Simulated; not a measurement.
Ga: several calculations on one system

**1. Relaxation**

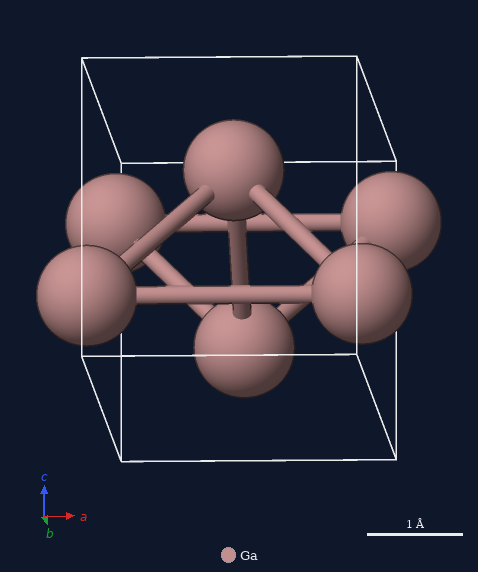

Starting structure of crystalline Ga (set up in Cmcm). Style: ball-and-stick. Shown: the conventional cell (2 times the calculation's cell), from a free direction. Lengths and directions refer to the drawn axes.

Theory: DFT PBE, scalar-relativistic, plane waves, PAW.

Input file:
```yaml
crystal:
  lattice:
    - [1.45, -4.065, 0.0]
    - [1.45, 4.065, 0.0]
    - [0.0, 0.0, 3.17]
  atoms:
    - { symbol: Ga, position: [0.867, 0.133, 0.25] }
    - { symbol: Ga, position: [0.133, 0.867, 0.75] }
basis:
  ecutwfc: 420
kpoints:
  mp_grid: { grid: [16, 16, 14] }
hamiltonian:
  xc: pbe
scf:
  occupations: { method: gaussian, width: 0.1 }
output:
  forces: true
  stress: true
  eigenvalues: true
relax:
  adjacent_minimum: "off"
  f_tol: 0.005
  max_steps: 80
  cell: { stress_tol: 0.05 }
```

**Predict the outcome.**

After 6 accepted moves (7 points after the start) the energy has fallen by 14.7 meV per atom. Largest force component: 0.2 eV/Å at the start, 0.00079 eV/Å at the end. Pressure: 1.65 GPa at the start and 0.01 GPa at the end. At 1 point the geometry stayed and the basis and grid were re-selected for the new cell (energy shift of 0.1 meV per atom at most each time). The largest moves relative to the cell, 0.008 Å, are those of Ga1 and Ga2. Ga2 goes along −b. The drawn cell changes as follows: a 2.900 → 2.803 Å (−3.3 %), b 8.130 → 8.075 Å (−0.7 %), c 3.170 → 3.383 Å (+6.7 %); the volume changes by +2.5 %. Some distances before and after: Ga1–Ga1 2.900 → 2.803 Å, Ga1–Ga2 2.681 → 2.747 Å, Ga1–Ga2 (another image) 2.869 → 2.887 Å. The space group stays Cmcm (No. 63). The run took of the order of 2.2 core-minutes on a shared host.

The end point in the same view:

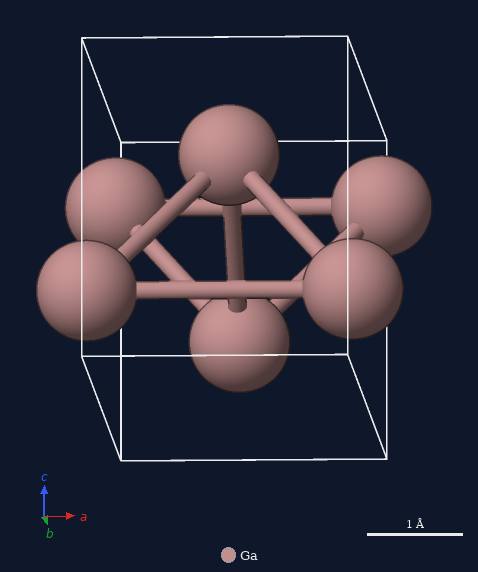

**2. Relaxation**

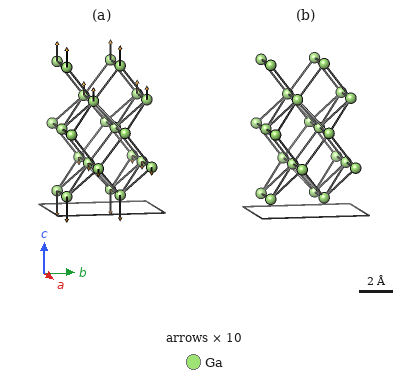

The structure of a slab of composition Ga (cut from the Cmcm phase) before (left) and after (right) a relaxation, at one scale. The orange arrows give the displacements, 10 times their true length.

Style: ball-and-stick. Shown: the 2 × 2 repeat of the cell, outlined in the plane, without the vacuum, slightly off an axis.

Case: (0 1 0) slab, atoms relaxed. The slab is the (0 1 0) face of Ga.

These are results of DFT PBE, scalar-relativistic, plane waves, PAW, not measurements.

Input
```yaml
crystal:
  lattice:
    - [2.8032310373, 0.0, 0.0]
    - [0.0, 3.3826703647, 0.0]
    - [0.0, 0.0, 23.075328544]
  atoms:
    - { symbol: Ga, position: [0.5, 0.25, 0.3250224579] }
    - { symbol: Ga, position: [0.0, 0.75, 0.406193704] }
    - { symbol: Ga, position: [0.0, 0.25, 0.5] }
    - { symbol: Ga, position: [0.5, 0.75, 0.5811712461] }
    - { symbol: Ga, position: [0.5, 0.25, 0.6749775421] }
basis:
  ecutwfc: 420
kpoints:
  mp_grid: { grid: [12, 10, 1] }
hamiltonian:
  xc: pbe
scf:
  occupations: { method: gaussian, width: 0.1 }
output:
  forces: true
  eigenvalues: true
relax:
  adjacent_minimum: "off"
  f_tol: 0.02
  max_steps: 60
efield:
  axis: 3
  dipole_correction: true
```

Summarise the run.

Answer. Ga1 moves most relative to the layer's centre: 0.17 Å along the normal (−c). The cell doesn't change. Near-neighbour distances that change, for instance: Ga1–Ga2 2.887 → 2.960 Å, Ga3–Ga4 2.887 → 2.945 Å, Ga2–Ga3 2.747 → 2.790 Å, Ga4–Ga5 2.747 → 2.778 Å. Among the angles between lasting bonds that change: Ga2–Ga1–Ga2 99.1° → 95.8°, Ga2–Ga1–Ga2 71.7° → 69.7°. After 2 geometry steps the energy has fallen by 24.4 meV per cell of the calculation. The largest force component goes from 0.22 to 0.0057 eV/Å.

**3. A change**

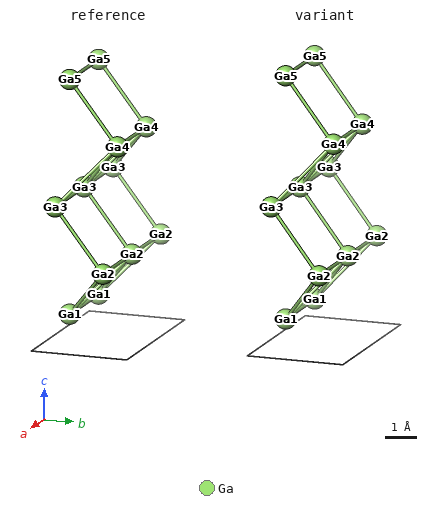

Left: a (0 1 0) slab of Ga as cut from the relaxed bulk. Right: the same structure after one change, at the same scale. A ball-and-stick model of the 2 × 1 repeat of the cell, outlined in the plane, without the vacuum, seen slightly off an axis.

Computed with DFT PBE, scalar-relativistic, plane waves, PAW. Set-up: plane-wave cutoff 420 eV; occupations gaussian; smearing width 0.1 eV; no spin polarisation. The k-mesh is chosen for each cell (12×10×9, 12×10×1).

The atoms of the slab are relaxed at the bulk's in-plane cell.

How do the computed properties respond?

The surface energy (mean of the two faces) falls from 0.58 to 0.56 J/m². The top spacing, between the Ga and Ga planes, goes from 2.16 to 2.20 Å (+1.8 %), the bottom one (Ga to Ga) from 1.87 to 1.98 Å (+5.9 %). The work function of the top face goes from 4.28 to 4.27 eV. The lattice vectors keep their values. Ga1 moves most relative to the layer's centre: 0.17 Å along the normal (−c). Near-neighbour distances before and after: Ga–Ga 2.887 → 2.945 to 2.960 Å, Ga–Ga 2.747 → 2.778 to 2.790 Å.
